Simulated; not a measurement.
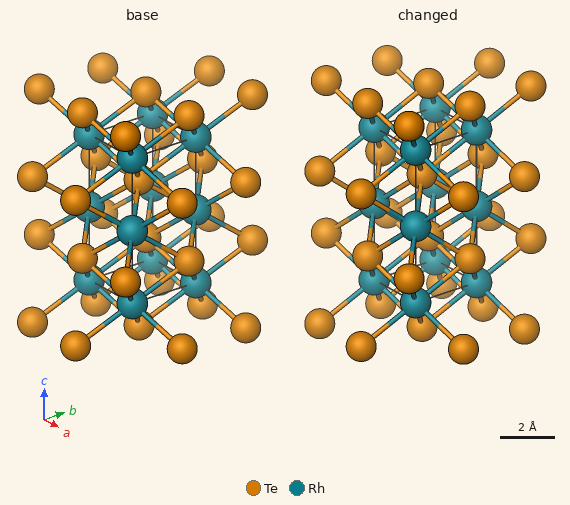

Left: crystalline TeRh (set up in P6_3/mmc). Right: the same structure after one change, at the same scale. The picture is a ball-and-stick view of the cell of the calculation, seen slightly off an axis.

Level of theory: DFT PBEsol, scalar-relativistic, plane waves, PAW. (plane-wave cutoff 420 eV; k-point mesh 18 × 18 × 10; occupations gaussian; smearing width 0.1 eV; no spin polarisation)

> What was changed?

Biaxial strain in the a–b plane, −4.0 %, is applied. The c axis and the atoms are relaxed.

> What does the change do?

The drawn cell changes as follows: a = b 4.007 → 3.847 Å (−4.0 %), c 5.604 → 5.874 Å (+4.8 %); the volume changes by −3.4 %. The atoms keep their places relative to the cell (all moves are under 0.005 Å). Among the bonded contacts that change: Rh–Te 2.705 → 2.662 Å. The space group stays P6_3/mmc (No. 194). The energy rises by 43.1 meV per atom. Pressure: 0.1 GPa before, 5.4 GPa after. The principal stresses (compression positive) are 0.0 GPa along c and 8.1 GPa across it. It is metallic before and after.

Wall-clock times with 4 atoms in the input, where recorded: PBEsol single point, 27 s; PBEsol cell relaxation, 2.7 min. They ran on one thread of Arm Neoverse V2. This isn't a like-for-like benchmark. The hosts were shared, and the program was a development build.
